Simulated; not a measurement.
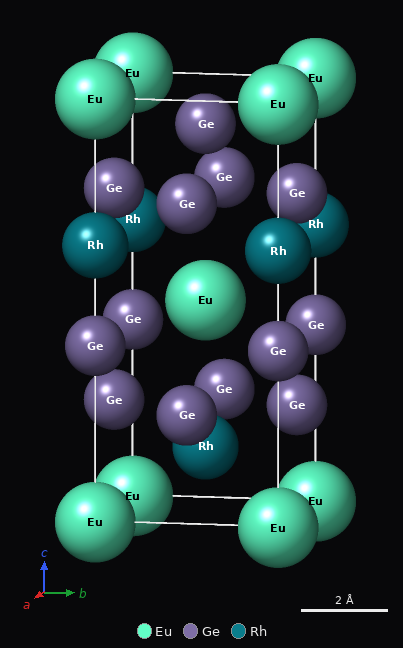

This spheres-only model is shown slightly off an axis. The wireframe shows the conventional unit cell.

The cell measures a = 4.36 Å, b = 4.36 Å, c = 10.00 Å, α = 90.00°, β = 90.00°, γ = 90.00°.

Q: Determine the stoichiometry.

A: EuGe3Rh. The cell holds 2 Eu, 6 Ge, 2 Rh, counting shared atoms by their share.

Q: What kind of lattice is this?

A: Body-centred tetragonal.

Q: State the space group and its number.

A: I4mm (No. 107), with Eu on 2a, Ge on 4b, Ge on 2a and Rh on 2a.

The structure was taken from a structure listed in the Materials Project. Earlier steps of the study, as a rule a relaxation of our own, may have changed the cell and positions, so they can lie some per cent off the listed ones. An electronic-structure calculation with the program was run on it.

The PBEsol single point behind this (20 atoms in its input) took 11 s on 8 threads of Intel Xeon 6975P-C (Granite Rapids), with a peak memory of 2.4 GiB. The host was shared with other jobs. The program was a development build.
